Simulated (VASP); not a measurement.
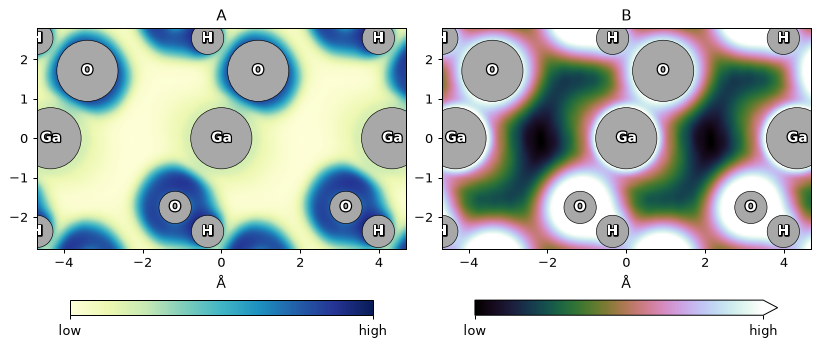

GaHO₂: 2 fields on the (100) plane of the conventional cell, with unlabelled colour scales. Grey discs cover the atomic cores.

Space group Pmn2₁; a cell that goes back to a database of computed crystals (as listed there, or changed since), not necessarily the ambient phase; not relaxed (largest force 0.3 eV/Å); computed pressure about 9 GPa in this cell.

These are results of Kohn-Sham DFT of a periodic cell, PBE, VASP PAW PBE potentials, recommended (VASP), not measurements.

### Match the panels to the quantities (electron localisation function and valence pseudo-density).

Panel A: electron localisation function. Panel B: valence pseudo-density. From the grid: O–H (1.02 Å): the density is about 3.4 e/Å³ at the midpoint; the ELF climbs to about 0.95 towards the hydrogen, as it does in any bond to H: an ordinary covalent bond to hydrogen. Ga–O (1.95 Å): ρ at the midpoint is about 0.65 e/Å³; the ELF peaks at about 0.85 in the valence shell of O, 0.6 Å from its nucleus, and is about 0.40 at the midpoint.

Cost: the PBE single point behind this (8 atoms in its input) took 71 s (wall time) on one MPI rank of Intel Xeon 6975P-C (Granite Rapids). The command was `mpirun -np 1 vasp_std > vasp.out`. The host was shared with other jobs.
